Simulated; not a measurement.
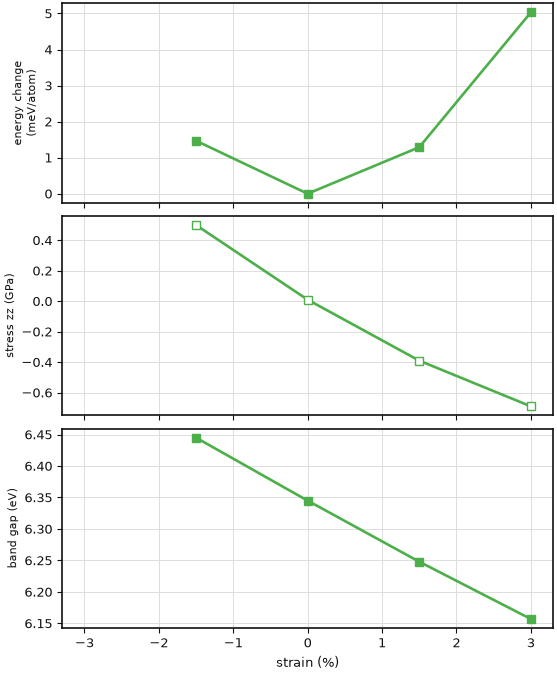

The picture above shows the energy change, stress zz and band gap against strain for SiO₂, space group P4_32_12 (No. 96).

Structure:
```
CELL_PARAMETERS angstrom
4.98158 0.00000 0.00000
0.00000 4.98158 0.00000
0.00000 0.00000 6.92070
ATOMIC_POSITIONS crystal
Si 0.19782 0.19782 0.00000
Si 0.30218 0.69782 0.75000
Si 0.69782 0.30218 0.25000
Si 0.80218 0.80218 0.50000
O 0.60871 0.73828 0.68115
O 0.39129 0.26172 0.18115
O 0.73828 0.60871 0.31885
O 0.23828 0.89129 0.93115
O 0.26172 0.39129 0.81885
O 0.10871 0.76172 0.56885
O 0.89129 0.23828 0.06885
O 0.76172 0.10871 0.43115
```

How it was computed, with an electronic-structure code: energy, stress and cell of a relaxed crystal along a series of strains, atoms and what the cell freedom names relaxed within the symmetry; stress is positive in compression; plane waves with PAW datasets, Γ-centred k mesh; energies extrapolated to zero smearing. Level: r2SCAN, no spin polarisation.

wave cutoff 500 eV; k mesh 6×6×4; occupations Gaussian; smearing width 0.02 eV; strain kind isotropic; cell freedom cell held, all vectors scaled.

The point at strain −3.0 % is left out of the plot. What does the calculation give there?

```json
{"strain (%)": "-3.0", "energy change (meV/atom)": "6.18", "stress zz (GPa)": "1.16", "band gap (eV)": "6.544"}
```

Wall-clock times with 12 atoms in the input: r2SCAN single point, 18 s; r2SCAN relaxation (4 runs), 1.9 to 2.2 min each. They ran on 2 threads of Arm Neoverse V2. Launch command: `dft run input.yaml --threads 2 --pin off --max-ram 5120MiB --backend cpu --events-out ev --progress --plain --runs-dir out`. This isn't a like-for-like benchmark. The hosts were shared with other jobs. The program was a development build.
